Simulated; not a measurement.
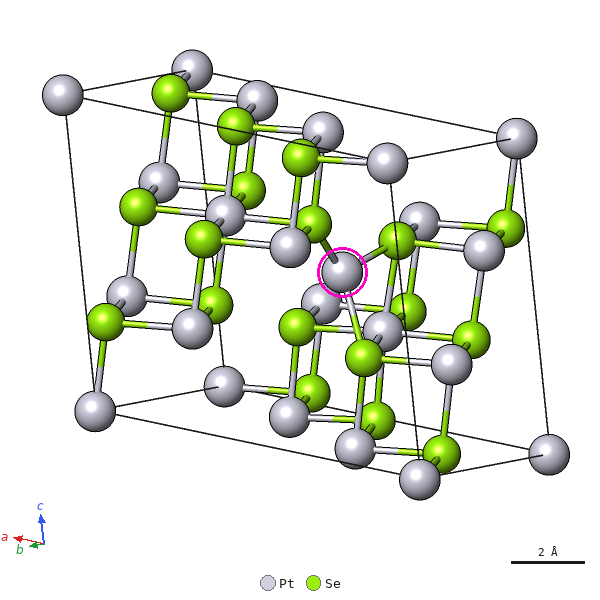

Structure drawing (ball-and-stick), viewed from a general direction. The parallelepiped is the supercell. The host is PtSe$_{2}$, in a cell of 27 sites, and the cell carries a charge of +1. A ring marks the defect's site.

**Spot the defect.**

An interstitial platinum atom. It is bonded to three Se at about 2.4 Å. Some metal-metal contacts may not be counted.

Method used: DFT PBE, scalar-relativistic, plane waves, PAW. It ran with plane-wave cutoff 420 eV, k-grid 2×2×2, Gaussian smearing of 0.01 eV, collinear spins.

**Is the defect spin-polarised?**

No net moment in this solution; with an odd number of electrons that comes from partly filled bands.

The atoms were relaxed in the host's cell with DFT PBE, scalar-relativistic, plane waves, PAW.

The PBE relaxation behind this (28 atoms in its input) took 9.2 min of wall time on 4 threads of Arm Neoverse V2, with a peak memory of 4.1 GiB. The machine was shared, so the time is rough. The program was a development build.
